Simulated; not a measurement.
SiGe: several calculations on one system

### One mode

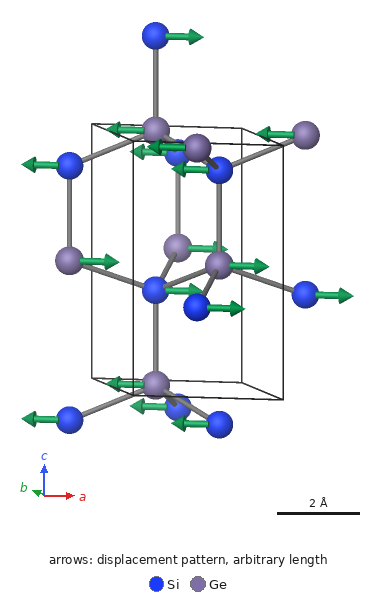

One vibrational mode of a crystal of SiGe relaxed at 7 GPa at the zone centre. The green arrows are the displacements of the atoms (eigenvector over the root of the mass), of arbitrary overall length and sign. A ball-and-stick model of the cell of the calculation, seen slightly off an axis.

These are results of DFT LDA, scalar-relativistic, plane waves, PAW, not measurements. (plane-wave cutoff 420 eV; k-point mesh 12 × 12 × 6; occupations gaussian; smearing width 0.01 eV; target pressure 7 GPa; no spin polarisation)

Frequencies are those without the non-analytic (LO–TO) term.

### Give the symmetry, activity and frequency of this mode.

This is the E₂ mode (doubly degenerate; one member of the set is drawn) at 56 cm⁻¹, the lowest optical level, Raman-active by symmetry. All motion is along a; atoms of one kind move against one another, with no net shift of any sublattice; the Ge–Si bond lengths don't change to first order, so for these it is a bending, tilting or sliding motion; the kinetic energy is shared as Ge 74 %, Si 26 %.

### Softest mode

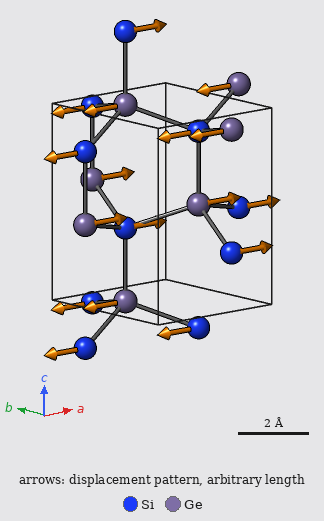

The lowest optical mode of a crystal of SiGe relaxed at 18 GPa, space group P6₃mc (No. 186), at the zone centre. The orange arrows give the relative displacements of the atoms. Style: ball-and-stick. Shown: the cell of the calculation, from a free direction.

Level of theory: DFT LDA, scalar-relativistic, plane waves, PAW.

Input
```yaml
crystal:
  lattice:
    - [3.6739854335, 0.0, 0.0]
    - [-1.8369927167, 3.1817647186, 0.0]
    - [0.0, 0.0, 6.0964110823]
  atoms:
    - { symbol: Si, position: [0.6666666667, 0.3333333333, 0.8737488417] }
    - { symbol: Si, position: [0.3333333333, 0.6666666667, 0.3737488417] }
    - { symbol: Ge, position: [0.6666666667, 0.3333333333, 0.5012501583] }
    - { symbol: Ge, position: [0.3333333333, 0.6666666667, 0.0012501583] }
basis:
  ecutwfc: 420
kpoints:
  mp_grid: { grid: [12, 12, 8] }
hamiltonian:
  xc: lda
scf:
  occupations: { method: gaussian, width: 0.01 }
output:
  eigenvalues: true
phonons:
  method: dfpt
  eigenvectors: true
```

Launched with:
```bash
dft run input.yaml --threads 1 --pin off --max-ram 3072MiB --backend cpu --events-out ev --progress --plain --runs-dir out
```

Frequencies are those without the non-analytic (LO–TO) term.

Question: Is this crystal at a minimum with respect to the drawn distortion?

Answer: Yes: this softest mode has a real frequency, and so have all others here. That speaks for this wave vector alone: the rest of the zone isn't judged here. This is the E₂ mode (doubly degenerate; one member of the set is drawn) at 25 cm⁻¹, the lowest optical level, Raman-active by symmetry. All motion is along a; atoms of one kind move against one another, with no net shift of any sublattice; the Ge–Si bond lengths don't change to first order, so for these it is a bending, tilting or sliding motion; the kinetic energy is shared as Ge 73 %, Si 27 %.

### Softest mode

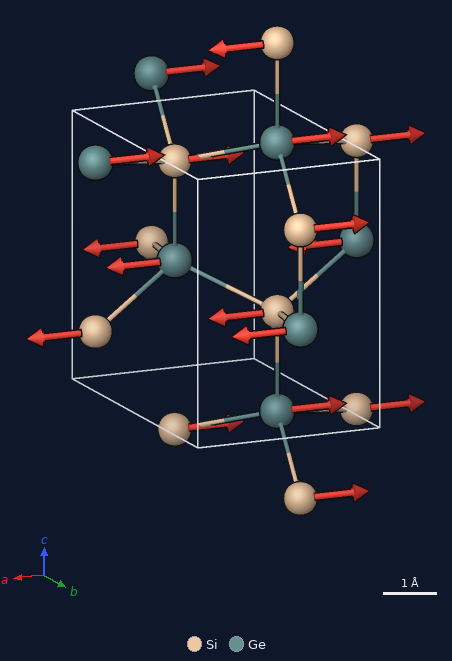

The lowest optical mode of a crystal of SiGe relaxed at 35 GPa, space group P6₃mc (No. 186), at the zone centre. The red arrows give the relative displacements of the atoms. A ball-and-stick model of the cell of the calculation, seen from a free direction.

These are results of DFT LDA, scalar-relativistic, plane waves, PAW, not measurements.

Input file:
```yaml
crystal:
  lattice:
    - [3.5566042683, 0.0, 0.0]
    - [-1.7783021341, 3.0801096475, 0.0]
    - [0.0, 0.0, 5.9336267528]
  atoms:
    - { symbol: Si, position: [0.6666666667, 0.3333333333, 0.8728567523] }
    - { symbol: Si, position: [0.3333333333, 0.6666666667, 0.3728567523] }
    - { symbol: Ge, position: [0.6666666667, 0.3333333333, 0.5021422477] }
    - { symbol: Ge, position: [0.3333333333, 0.6666666667, 0.0021422477] }
basis:
  ecutwfc: 420
kpoints:
  mp_grid: { grid: [12, 12, 8] }
hamiltonian:
  xc: lda
scf:
  occupations: { method: gaussian, width: 0.01 }
output:
  eigenvalues: true
phonons:
  method: dfpt
  eigenvectors: true
```

Command:
```bash
dft run input.yaml --threads 1 --pin off --max-ram 3072MiB --backend cpu --events-out ev --progress --plain --runs-dir out
```

Is this crystal at a minimum with respect to the drawn distortion?

Answer. No. This is the E₂ mode (doubly degenerate; one member of the set is drawn) at 58i cm⁻¹, the lowest optical level, Raman-active by symmetry. All motion is along a; atoms of one kind move against one another, with no net shift of any sublattice; the Ge–Si bond lengths don't change to first order, so for these it is a bending, tilting or sliding motion; the kinetic energy is shared as Ge 71 %, Si 29 %. The frequency is imaginary, so the structure is unstable against this distortion. Freezing in the drawn pattern lowers the space group from P6₃mc to P2₁ (No. 4).

Timing: 3 timed runs behind this (LDA phonon) took 99 s to 2.1 min of wall time each, on one thread of Intel Xeon 6975P-C (Granite Rapids). The hosts were shared with other jobs. The program was a development build.
